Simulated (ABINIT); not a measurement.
## Run report: Cu, geometry relaxation (part 5 of 5)

Cu (P6₃/mmc, 2 atoms in the cell); Kohn-Sham DFT of a periodic cell, r2SCAN, JTH PAW PBE v2.0, no spin polarisation (ABINIT 10.8.3); cutoff 843.55 eV, 12×12×7 k-mesh, fermi-dirac of 0.05 eV. The structure derives from a Materials Project entry.

Geometry of the input (Å; fractional positions):
```
2.5341  0.0000  0.0000
-1.2670  2.1946  0.0000
0.0000  0.0000  4.1126
Cu 0.6667  0.3333  0.7500
Cu 0.3333  0.6667  0.2500
```

### Trajectory as extended XYZ, continued
```
2
Lattice="2.5381 0.0000 0.0000 -1.2691 2.1981 0.0000 0.0000 0.0000 4.1260" Properties=species:S:1:pos:R:3:forces:R:3 step=7 energy=-10502.67985
Cu    1.2691    0.7327    3.0945    0.0000   0.0000   0.0000
Cu    0.0000    1.4654    1.0315    0.0000   0.0000   0.0000
2
Lattice="2.5378 0.0000 0.0000 -1.2689 2.1978 0.0000 0.0000 0.0000 4.1282" Properties=species:S:1:pos:R:3:forces:R:3 step=8 energy=-10502.67985
Cu    1.2689    0.7326    3.0961    0.0000   0.0000   0.0000
Cu    0.0000    1.4652    1.0320    0.0000   0.0000   0.0000
2
Lattice="2.5380 0.0000 0.0000 -1.2690 2.1980 0.0000 0.0000 0.0000 4.1267" Properties=species:S:1:pos:R:3:forces:R:3 step=9 energy=-10502.67985
Cu    1.2690    0.7327    3.0950    0.0000   0.0000   0.0000
Cu    0.0000    1.4653    1.0317    0.0000   0.0000   0.0000
```

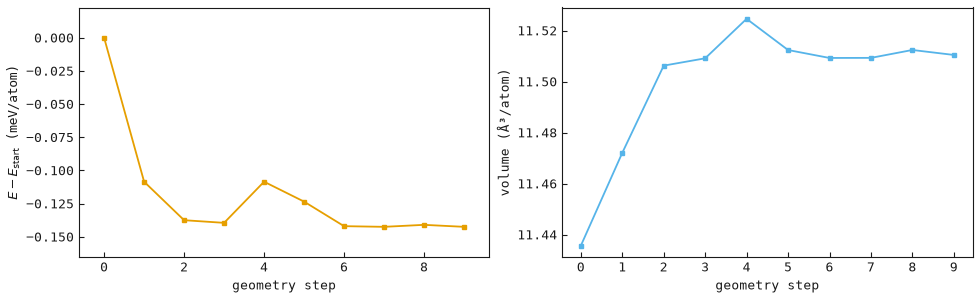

Fig. 1: Progress of the relaxation, step by step (steps are counted from 0). The energy falls by 0.1 meV per atom in 9 geometry steps. All forces vanish by symmetry, so only the cell relaxes. No atom moves by more than 0.005 Å relative to the cell. Cell: a = b 2.534 → 2.538 Å (+0.2 %), c 4.113 → 4.127 Å (+0.3 %). Volume +0.7 %. Among the contacts that change: Cu1–Cu2 2.524 → 2.531 Å. The space group stays P6_3/mmc (No. 194). (Atoms are counted from 1 in the order of the input.)

### Summary

| quantity | value |
| --- | --- |
| outcome | converged |
| space group (tolerance 0.01 Å) | P6₃/mmc (194) |
| electrons treated | 38 |
| free energy | −10502.6798 eV |
| Fermi energy | 7.192 eV |
| gap on the k-point mesh | none (metallic) |
| pressure | 0.00 GPa |
| final volume | 23.02 Å³ |
| largest force (length of the vector) at the end | under 0.001 eV/Å |
| final cell | a = 2.538 Å, b = 2.538 Å, c = 4.127 Å, α = 90.00°, β = 90.00°, γ = 120.00° |
| hardware | 4 threads of Arm Neoverse V2, 24 GiB of memory available, shared host |
| wall time | 7.4 min (CPU time 30 min) |
| peak memory | 0.52 GiB |
